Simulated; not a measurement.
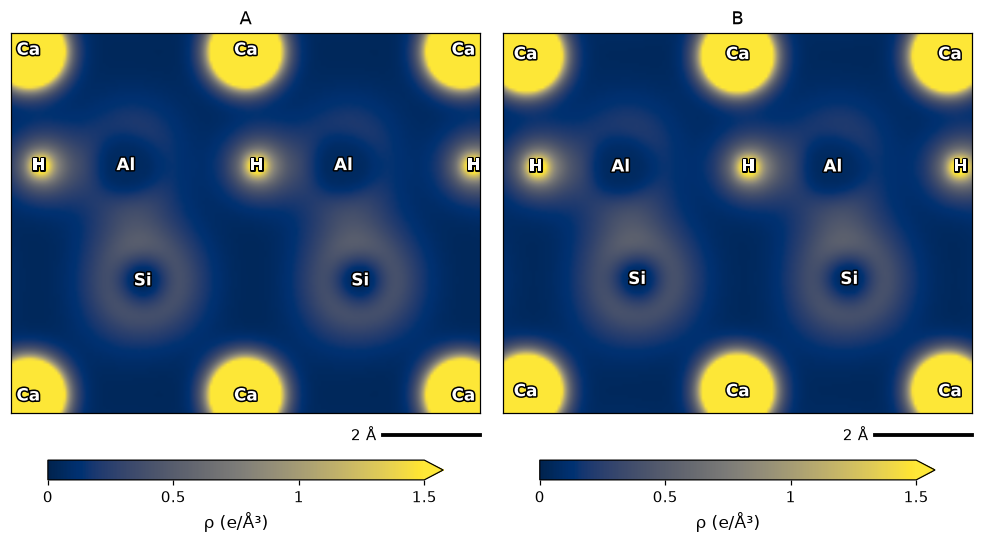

CaAlSiH. The valence pseudo-density of two cells that differ in size, on the (110) plane of each (indices in the axes of the calculation cell), at one length scale and on one colour scale; one has 15.3 and the other 16.5 Å³ an atom.

Method: DFT LDA, scalar-relativistic, plane waves, PAW.

Core electrons are frozen (PAW), and the valence fields are smoothed inside the atomic spheres.

The larger cell:

```xyz
4
Lattice="4.1235 0.0000 0.0000 -2.0617 3.5711 0.0000 0.0000 0.0000 4.4946" Properties=species:S:1:pos:R:3 pbc="T T T"
Ca    0.0000    0.0000    0.0814
Al    2.0618    1.1903    2.1062
Si    0.0000    2.3807    2.4537
H     2.0618    1.1903    0.3059
```

The smaller cell: a = 4.021 Å, b = 4.021 Å, c = 4.383 Å, α = 90.00°, β = 90.00°, γ = 120.00°.

**Which panel shows the smaller cell, and what does the compression change?**

Panel B is the smaller cell, by 7 % in volume. From the larger cell to the smaller, Al–Si goes from 2.41 to 2.35 Å, and the density at its midpoint from 0.43 to 0.46 e/Å³; Ca–H goes from 2.39 to 2.33 Å, and the density at its midpoint from 0.17 to 0.19 e/Å³; Al–H goes from 1.80 to 1.76 Å; the pressure goes from −1.7 to 4.2 GPa.

Cost: of two timed runs behind this (LDA single point; inputs of 4 atoms), the shorter took 5.5 s of wall time and the longer 5.8 s, on one thread of Intel Xeon 6975P-C (Granite Rapids). Launch command: `dft run input.yaml --threads 1 --pin off --max-ram 2048MiB --backend cpu --events-out ev --progress --plain --runs-dir out`. The hosts were shared with other jobs. The program was a development build.
